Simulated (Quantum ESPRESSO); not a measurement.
## Electronic-structure run, with input and output: TiSe₂ (part 1 of 2)

- system: TiSe₂ (P-3m1, 3 atoms in the cell)
- method: Kohn-Sham DFT of a periodic cell, PBEsol, GBRV 1.5 PBEsol, no spin polarisation (Quantum ESPRESSO 7.5)

The structure derives from an entry of the Crystallography Open Database.

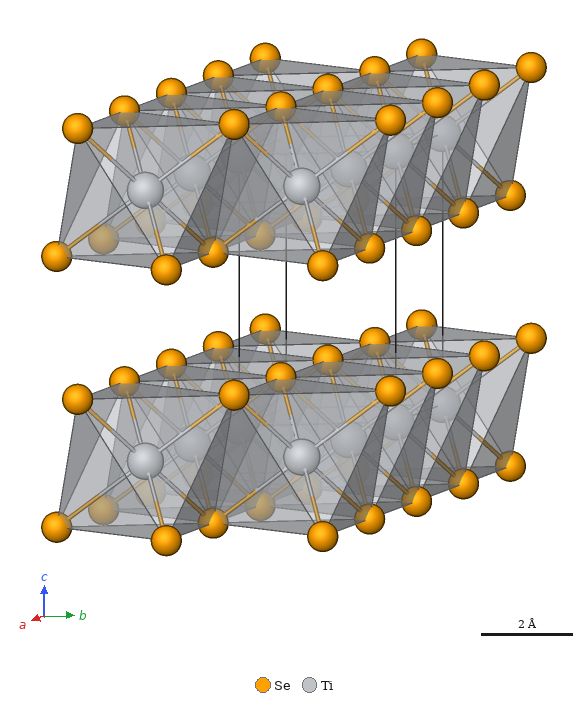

*The input geometry (polyhedral view of the cell of the calculation, repeated 3 × 1 × 1, seen slightly off an axis; polyhedra are completed across the faces of the cell).*

**Summary**

- outcome: converged
- space group (tolerance 0.01 Å): P-3m1 (164)
- electrons treated: 24
- free energy: −2802.8325 eV
- Fermi energy of the self-consistent step: 7.759 eV
- gap on the k-point mesh: none (metallic)
- pressure: −2.35 GPa
- largest force (length of the vector): 0.091 eV/Å
- hardware: 2 threads of Arm Neoverse V1, 24 GiB of memory available, shared host
- wall time: 71 s (CPU time 2.4 min)
- peak memory: 0.32 GiB

Notes on the run: negative rho.

**Input file**
```
&CONTROL
  calculation = 'scf'
  prefix = 'pwscf'
  outdir = './tmp'
  pseudo_dir = './pseudo'
  tprnfor = .true.
  tstress = .true.
  disk_io = 'low'
/
&SYSTEM
  ibrav = 0
  celldm(1) = 8
  nat = 3
  ntyp = 2
  ecutwfc = 45
  ecutrho = 360
  nbnd = 19
  occupations = 'smearing'
  smearing = 'fd'
  degauss = 0.00367493
/
&ELECTRONS
  conv_thr = 6d-10
  electron_maxstep = 120
  mixing_beta = 0.5
/
ATOMIC_SPECIES
Se    78.9710 se_pbesol_v1.uspp.F.UPF
Ti    47.8670 ti_pbesol_v1.4.uspp.F.UPF
CELL_PARAMETERS alat
  0.8352589470846   0.0000000000000   0.0000000000000
 -0.4176294735423   0.7233554669178   0.0000000000000
  0.0000000000000   0.0000000000000   1.4182394565316
ATOMIC_POSITIONS crystal
Se     0.6666666667    0.3333333333    0.7448000000
Se     0.3333333333    0.6666666667    0.2552000000
Ti     0.0000000000    0.0000000000    0.0000000000
K_POINTS automatic
9 9 5 0 0 0
```

**File bands.in**
```
&CONTROL
  calculation = 'bands'
  prefix = 'pwscf'
  outdir = './tmp'
  pseudo_dir = './pseudo'
  disk_io = 'low'
  verbosity = 'high'
/
&SYSTEM
  ibrav = 0
  celldm(1) = 8
  nat = 3
  ntyp = 2
  ecutwfc = 45
  ecutrho = 360
  nbnd = 19
  occupations = 'smearing'
  smearing = 'fd'
  degauss = 0.00367493
/
&ELECTRONS
  conv_thr = 1d-08
  electron_maxstep = 120
  mixing_beta = 0.5
  diago_full_acc = .true.
  startingwfc = 'random'
/
ATOMIC_SPECIES
Se    78.9710 se_pbesol_v1.uspp.F.UPF
Ti    47.8670 ti_pbesol_v1.4.uspp.F.UPF
CELL_PARAMETERS alat
  0.8352589470846   0.0000000000000   0.0000000000000
 -0.4176294735423   0.7233554669178   0.0000000000000
  0.0000000000000   0.0000000000000   1.4182394565316
ATOMIC_POSITIONS crystal
Se     0.6666666667    0.3333333333    0.7448000000
Se     0.3333333333    0.6666666667    0.2552000000
Ti     0.0000000000    0.0000000000    0.0000000000
K_POINTS crystal
60
 0.0000000000  0.0000000000  0.0000000000 1
 0.0625000000  0.0000000000  0.0000000000 1
 0.1250000000  0.0000000000  0.0000000000 1
 0.1875000000  0.0000000000  0.0000000000 1
 0.2500000000  0.0000000000  0.0000000000 1
 0.3125000000  0.0000000000  0.0000000000 1
 0.3750000000  0.0000000000  0.0000000000 1
 0.4375000000  0.0000000000  0.0000000000 1
 0.5000000000  0.0000000000  0.0000000000 1
 0.4583333333  0.0833333333  0.0000000000 1
 0.4166666667  0.1666666667  0.0000000000 1
 0.3750000000  0.2500000000  0.0000000000 1
 0.3333333333  0.3333333333  0.0000000000 1
 0.2962962963  0.2962962963  0.0000000000 1
 0.2592592593  0.2592592593  0.0000000000 1
 0.2222222222  0.2222222222  0.0000000000 1
 0.1851851852  0.1851851852  0.0000000000 1
 0.1481481481  0.1481481481  0.0000000000 1
 0.1111111111  0.1111111111  0.0000000000 1
 0.0740740741  0.0740740741  0.0000000000 1
 0.0370370370  0.0370370370  0.0000000000 1
 0.0000000000  0.0000000000  0.0000000000 1
 0.0000000000  0.0000000000  0.1250000000 1
 0.0000000000  0.0000000000  0.2500000000 1
 0.0000000000  0.0000000000  0.3750000000 1
 0.0000000000  0.0000000000  0.5000000000 1
 0.0625000000  0.0000000000  0.5000000000 1
 0.1250000000  0.0000000000  0.5000000000 1
 0.1875000000  0.0000000000  0.5000000000 1
 0.2500000000  0.0000000000  0.5000000000 1
 0.3125000000  0.0000000000  0.5000000000 1
 0.3750000000  0.0000000000  0.5000000000 1
 0.4375000000  0.0000000000  0.5000000000 1
 0.5000000000  0.0000000000  0.5000000000 1
 0.4666666667  0.0666666667  0.5000000000 1
 0.4333333333  0.1333333333  0.5000000000 1
 0.4000000000  0.2000000000  0.5000000000 1
 0.3666666667  0.2666666667  0.5000000000 1
 0.3333333333  0.3333333333  0.5000000000 1
 0.3030303030  0.3030303030  0.5000000000 1
 0.2727272727  0.2727272727  0.5000000000 1
 0.2424242424  0.2424242424  0.5000000000 1
 0.2121212121  0.2121212121  0.5000000000 1
 0.1818181818  0.1818181818  0.5000000000 1
 0.1515151515  0.1515151515  0.5000000000 1
 0.1212121212  0.1212121212  0.5000000000 1
 0.0909090909  0.0909090909  0.5000000000 1
 0.0606060606  0.0606060606  0.5000000000 1
 0.0303030303  0.0303030303  0.5000000000 1
 0.0000000000  0.0000000000  0.5000000000 1
 0.5000000000  0.0000000000  0.5000000000 1
 0.5000000000  0.0000000000  0.3750000000 1
 0.5000000000  0.0000000000  0.2500000000 1
 0.5000000000  0.0000000000  0.1250000000 1
 0.5000000000  0.0000000000  0.0000000000 1
 0.3333333333  0.3333333333  0.0000000000 1
 0.3333333333  0.3333333333  0.1250000000 1
 0.3333333333  0.3333333333  0.2500000000 1
 0.3333333333  0.3333333333  0.3750000000 1
 0.3333333333  0.3333333333  0.5000000000 1
```

Launched with:
```bash
OMP_NUM_THREADS=1 mpirun -n 2 pw.x -nk 2 -in pw.in > pw.out
OMP_NUM_THREADS=1 mpirun -n 2 pw.x -nk 2 -in bands.in > bands.out
```

**Output**
```
This program is part of the open-source Quantum ESPRESSO suite
     for quantum simulation of materials; please cite
         "P. Giannozzi et al., J. Phys.:Condens. Matter 21 395502 (2009);
         "P. Giannozzi et al., J. Phys.:Condens. Matter 29 465901 (2017);
         "P. Giannozzi et al., J. Chem. Phys. 152 154105 (2020);
          URL
     in publications or presentations arising from this work. More details at

     Message from routine setup:
     using ibrav=0 with symmetry is DISCOURAGED, use correct ibrav instead

     K-points division:     npool     =       2
     Subspace diagonalization in iterative solution of the eigenvalue problem:
     a serial algorithm will be used

     G-vector sticks info
     --------------------
     sticks:   dense  smooth     PW     G-vecs:    dense   smooth      PW
     Sum        1111     559    163                50619    17875    2973

     Using Slab Decomposition

     bravais-lattice index     =            0
     lattice parameter (alat)  =       8.0000  a.u.
     unit-cell volume          =     438.7250 (a.u.)^3
     number of atoms/cell      =            3
     number of atomic types    =            2
     number of electrons       =        24.00
     number of Kohn-Sham states=           19
     kinetic-energy cutoff     =      45.0000  Ry
     charge density cutoff     =     360.0000  Ry
     scf convergence threshold =      6.0E-10
     mixing beta               =       0.5000
     number of iterations used =            8  plain     mixing
     Exchange-correlation= SLA  PW   PSX  PSC
                           (   1   4  10   8   0   0   0)

     celldm(1)=   8.000000  celldm(2)=   0.000000  celldm(3)=   0.000000
     celldm(4)=   0.000000  celldm(5)=   0.000000  celldm(6)=   0.000000

     crystal axes: (cart. coord. in units of alat)
               a(1) = (   0.835259   0.000000   0.000000 )
               a(2) = (  -0.417629   0.723355   0.000000 )
               a(3) = (   0.000000   0.000000   1.418239 )

     reciprocal axes: (cart. coord. in units 2 pi/alat)
               b(1) = (  1.197234  0.691223 -0.000000 )
               b(2) = (  0.000000  1.382446  0.000000 )
               b(3) = (  0.000000 -0.000000  0.705100 )

     PseudoPot. # 1 for Se read from file:
     se_pbesol_v1.uspp.F.UPF
     Pseudo is Ultrasoft + core correction, Zval =  6.0
     Generated by new atomic code, or converted to UPF format
     Using radial grid of  877 points,  6 beta functions with:
                l(1) =   0
                l(2) =   0
                l(3) =   1
                l(4) =   1
                l(5) =   2
                l(6) =   2
     Q(r) pseudized with  8 coefficients,  rinner =    1.300   1.300   1.300
                                                       1.300   1.300

     PseudoPot. # 2 for Ti read from file:
     ti_pbesol_v1.4.uspp.F.UPF
     Pseudo is Ultrasoft + core correction, Zval = 12.0
     Generated by new atomic code, or converted to UPF format
     Using radial grid of  851 points,  6 beta functions with:
                l(1) =   0
                l(2) =   0
                l(3) =   1
                l(4) =   1
                l(5) =   2
                l(6) =   2
     Q(r) pseudized with  6 coefficients,  rinner =    1.000   1.000   1.000
                                                       1.000   1.000

     atomic species   valence    mass     pseudopotential
     Se                6.00    78.97100     Se( 1.00)
     Ti               12.00    47.86700     Ti( 1.00)

     12 Sym. Ops., with inversion, found

   Cartesian axes

     site n.     atom                  positions (alat units)
         1        Se     tau(   1) = (   0.4176295   0.2411185   1.0563047  )
         2        Se     tau(   2) = (  -0.0000000   0.4822370   0.3619347  )
         3        Ti     tau(   3) = (   0.0000000   0.0000000   0.0000000  )

     number of k points=    50  Fermi-Dirac smearing, width (Ry)=  0.0037
                       cart. coord. in units 2pi/alat
        k(    1) = (   0.0000000   0.0000000   0.0000000), wk =   0.0049383
        k(    2) = (   0.0000000   0.0000000   0.1410199), wk =   0.0098765
        k(    3) = (   0.0000000   0.0000000   0.2820398), wk =   0.0098765
        k(    4) = (   0.0000000   0.1536051   0.0000000), wk =   0.0296296
        k(    5) = (   0.0000000   0.1536051   0.1410199), wk =   0.0296296
        k(    6) = (   0.0000000   0.1536051   0.2820398), wk =   0.0296296
        k(    7) = (   0.0000000   0.3072103   0.0000000), wk =   0.0296296
        k(    8) = (   0.0000000   0.3072103   0.1410199), wk =   0.0296296
        k(    9) = (   0.0000000   0.3072103   0.2820398), wk =   0.0296296
        k(   10) = (   0.0000000   0.4608154   0.0000000), wk =   0.0296296
        k(   11) = (   0.0000000   0.4608154   0.1410199), wk =   0.0296296
        k(   12) = (   0.0000000   0.4608154   0.2820398), wk =   0.0296296
        k(   13) = (   0.0000000   0.6144205   0.0000000), wk =   0.0296296
        k(   14) = (   0.0000000   0.6144205   0.1410199), wk =   0.0296296
        k(   15) = (   0.0000000   0.6144205   0.2820398), wk =   0.0296296
        k(   16) = (   0.1330259   0.2304077   0.0000000), wk =   0.0296296
        k(   17) = (   0.1330259   0.2304077   0.1410199), wk =   0.0592593
        k(   18) = (   0.1330259   0.2304077   0.2820398), wk =   0.0592593
        k(   19) = (   0.1330259   0.3840128   0.0000000), wk =   0.0592593
        k(   20) = (   0.1330259   0.3840128   0.1410199), wk =   0.0592593
        k(   21) = (   0.1330259   0.3840128   0.2820398), wk =   0.0592593
        k(   22) = (   0.1330259   0.5376180   0.0000000), wk =   0.0592593
        k(   23) = (   0.1330259   0.5376180   0.1410199), wk =   0.0592593
        k(   24) = (   0.1330259   0.5376180   0.2820398), wk =   0.0592593
        k(   25) = (   0.1330259   0.6912231   0.0000000), wk =   0.0296296
        k(   26) = (   0.1330259   0.6912231   0.1410199), wk =   0.0592593
        k(   27) = (   0.1330259   0.6912231   0.2820398), wk =   0.0592593
        k(   28) = (   0.2660519   0.4608154   0.0000000), wk =   0.0296296
        k(   29) = (   0.2660519   0.4608154   0.1410199), wk =   0.0592593
        k(   30) = (   0.2660519   0.4608154   0.2820398), wk =   0.0592593
        k(   31) = (   0.2660519   0.6144205   0.0000000), wk =   0.0592593
        k(   32) = (   0.2660519   0.6144205   0.1410199), wk =   0.0592593
        k(   33) = (   0.2660519   0.6144205   0.2820398), wk =   0.0592593
        k(   34) = (   0.3990778   0.6912231   0.0000000), wk =   0.0098765
        k(   35) = (   0.3990778   0.6912231   0.1410199), wk =   0.0197531
        k(   36) = (   0.3990778   0.6912231   0.2820398), wk =   0.0197531
        k(   37) = (   0.0000000   0.1536051  -0.1410199), wk =   0.0296296
        k(   38) = (   0.0000000   0.1536051  -0.2820398), wk =   0.0296296
        k(   39) = (   0.0000000   0.3072103  -0.1410199), wk =   0.0296296
        k(   40) = (   0.0000000   0.3072103  -0.2820398), wk =   0.0296296
        k(   41) = (   0.0000000   0.4608154  -0.1410199), wk =   0.0296296
        k(   42) = (   0.0000000   0.4608154  -0.2820398), wk =   0.0296296
        k(   43) = (   0.0000000   0.6144205  -0.1410199), wk =   0.0296296
        k(   44) = (   0.0000000   0.6144205  -0.2820398), wk =   0.0296296
        k(   45) = (  -0.1330259   0.3840128  -0.1410199), wk =   0.0592593
        k(   46) = (  -0.1330259   0.3840128  -0.2820398), wk =   0.0592593
        k(   47) = (  -0.1330259   0.5376180  -0.1410199), wk =   0.0592593
        k(   48) = (  -0.1330259   0.5376180  -0.2820398), wk =   0.0592593
        k(   49) = (  -0.2660519   0.6144205  -0.1410199), wk =   0.0592593
        k(   50) = (  -0.2660519   0.6144205  -0.2820398), wk =   0.0592593

     Dense  grid:    50619 G-vectors     FFT dimensions: (  45,  45,  72)

     Smooth grid:    17875 G-vectors     FFT dimensions: (  30,  30,  50)

     Check: negative core charge=   -0.000004

     Initial potential from superposition of free atoms

     starting charge      22.9998, renormalised to      24.0000

     negative rho (up, down):  6.920E-04 0.000E+00
     Starting wfcs are   18 randomized atomic wfcs +    1 random wfcs

     Self-consistent Calculation

     iteration #  1     ecut=    45.00 Ry     beta= 0.50
     Davidson diagonalization with overlap
     ethr =  1.00E-02,  avg # of iterations =  4.6

     negative rho (up, down):  5.539E-04 0.000E+00

     total energy              =    -205.89261451 Ry
     estimated scf accuracy    <       0.29620374 Ry

     iteration #  2     ecut=    45.00 Ry     beta= 0.50
     Davidson diagonalization with overlap
     ethr =  1.23E-03,  avg # of iterations =  2.1

     negative rho (up, down):  5.869E-04 0.000E+00

     total energy              =    -205.87988099 Ry
     estimated scf accuracy    <       0.83994027 Ry

     iteration #  3     ecut=    45.00 Ry     beta= 0.50
     Davidson diagonalization with overlap
     ethr =  1.23E-03,  avg # of iterations =  2.0

     negative rho (up, down):  5.402E-04 0.000E+00

     total energy              =    -205.99516519 Ry
     estimated scf accuracy    <       0.06416238 Ry

     iteration #  4     ecut=    45.00 Ry     beta= 0.50
     Davidson diagonalization with overlap
     ethr =  2.67E-04,  avg # of iterations =  1.0

     negative rho (up, down):  5.166E-04 0.000E+00

     total energy              =    -206.00326478 Ry
     estimated scf accuracy    <       0.00511492 Ry

     iteration #  5     ecut=    45.00 Ry     beta= 0.50
     Davidson diagonalization with overlap
     ethr =  2.13E-05,  avg # of iterations =  2.8

     negative rho (up, down):  5.082E-04 0.000E+00

     total energy              =    -206.00392434 Ry
     estimated scf accuracy    <       0.00190881 Ry

     iteration #  6     ecut=    45.00 Ry     beta= 0.50
     Davidson diagonalization with overlap
     ethr =  7.95E-06,  avg # of iterations =  1.7

     negative rho (up, down):  5.069E-04 0.000E+00

     total energy              =    -206.00427637 Ry
     estimated scf accuracy    <       0.00070962 Ry

     iteration #  7     ecut=    45.00 Ry     beta= 0.50
     Davidson diagonalization with overlap
     ethr =  2.96E-06,  avg # of iterations =  2.2

     negative rho (up, down):  5.065E-04 0.000E+00

     total energy              =    -206.00436949 Ry
     estimated scf accuracy    <       0.00000626 Ry

     iteration #  8     ecut=    45.00 Ry     beta= 0.50
     Davidson diagonalization with overlap
     ethr =  2.61E-08,  avg # of iterations =  7.4

     negative rho (up, down):  5.064E-04 0.000E+00

     total energy              =    -206.00438750 Ry
     estimated scf accuracy    <       0.00000026 Ry

     iteration #  9     ecut=    45.00 Ry     beta= 0.50
     Davidson diagonalization with overlap
     ethr =  1.10E-09,  avg # of iterations =  5.5

     negative rho (up, down):  5.064E-04 0.000E+00

     total energy              =    -206.00438769 Ry
     estimated scf accuracy    <       0.00000006 Ry

     iteration # 10     ecut=    45.00 Ry     beta= 0.50
     Davidson diagonalization with overlap
     ethr =  2.62E-10,  avg # of iterations =  2.2

     negative rho (up, down):  5.064E-04 0.000E+00

     total energy              =    -206.00438769 Ry
     estimated scf accuracy    <       0.00000003 Ry

     iteration # 11     ecut=    45.00 Ry     beta= 0.50
     Davidson diagonalization with overlap
     ethr =  1.14E-10,  avg # of iterations =  2.0

     negative rho (up, down):  5.064E-04 0.000E+00

     total energy              =    -206.00438770 Ry
     estimated scf accuracy    <          6.4E-09 Ry
```
